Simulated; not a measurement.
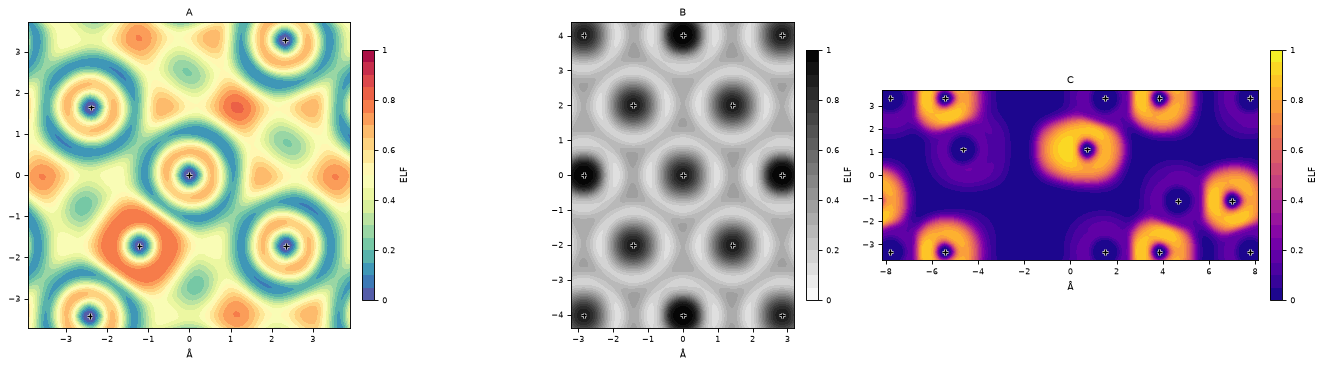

The electron localisation function of 3 systems, each on a plane through atoms (crosses mark nuclei in the plane).

Level of theory: DFT PBE, scalar-relativistic, plane waves, PAW.

System 1: ZnS, the (110) plane of the conventional cell. Space group P3m1; not relaxed (largest force 1.2 eV/Å).

System 2: Fe$_{5}$Co$_{3}$, the (110) plane of the conventional cell. Space group Im-3m; a cell that goes back to a database of computed crystals (as listed there, or changed since), not necessarily the ambient phase; spin-polarised.

System 3: Ti$_{16}$C (cell with a defect), the (010) plane of the calculation cell. Computed without spin polarisation.

```xyz
17
Lattice="-4.1120 -4.1120 -4.1120 -4.1120 4.1120 4.1120 4.1120 4.1120 -4.1120" Properties=species:S:1:pos:R:3 pbc="T T T"
Ti   -2.0588   -2.0541   -4.1536
Ti   -0.0041    0.0027   -4.1090
Ti    2.0532    2.0580   -4.0642
Ti   -2.0598    2.0583   -4.1092
Ti   -0.0489    2.0580   -6.1660
Ti   -2.0589    0.0477   -2.0539
Ti   -0.0037    2.0583   -2.0531
Ti    2.0527    4.1144   -2.0533
Ti    4.1082    4.1148   -4.1091
Ti   -4.1157    2.0587   -2.0536
Ti   -2.0588    4.0703   -2.0540
Ti   -0.0042    4.1149   -4.1090
Ti   -2.0593    2.0586    0.0025
Ti   -0.0040    4.1149    0.0028
Ti    0.0406    6.1699   -2.0541
Ti   -2.0598    4.1146    2.0584
C     2.0514    2.0593   -6.1646
```

> Which map belongs to which system?

Panel A is system 3, Ti$_{16}$C: the plane holds Ti and C. Ti–C (2.10 Å): the ELF peaks at about 0.75 in the valence shell of C, 0.7 Å from its nucleus, and is about 0.25 at the midpoint. Panel B is system 2, Fe$_{5}$Co$_{3}$: the plane holds Fe and Co. Fe–Fe (2.47 Å): the ELF is about 0.25 at the midpoint (no shared electron pair shows on this line). Panel C is system 1, ZnS: the plane holds Zn and S. Zn–S (2.36 Å): the ELF peaks at about 0.90 in the valence shell of S, 0.8 Å from its nucleus, and is about 0.55 at the midpoint.

Wall times: PBE single point (8 atoms), 12 s on 2 threads of Intel Xeon Platinum 8259CL (Skylake/Cascade Lake); PBE relaxation (17 atoms), 2.4 min on 4 threads of Intel Xeon Platinum 8259CL (Skylake/Cascade Lake); PBE cell relaxation (8 atoms), 3.9 min on 2 threads of AMD EPYC (Zen 3). Launch command of the longest: `dft run input.yaml --threads 2 --pin off --max-ram 5120MiB --backend cpu --events-out ev --progress --plain --runs-dir out`. Each time covers all that its run computed. The hosts were shared, and the program was a development build.
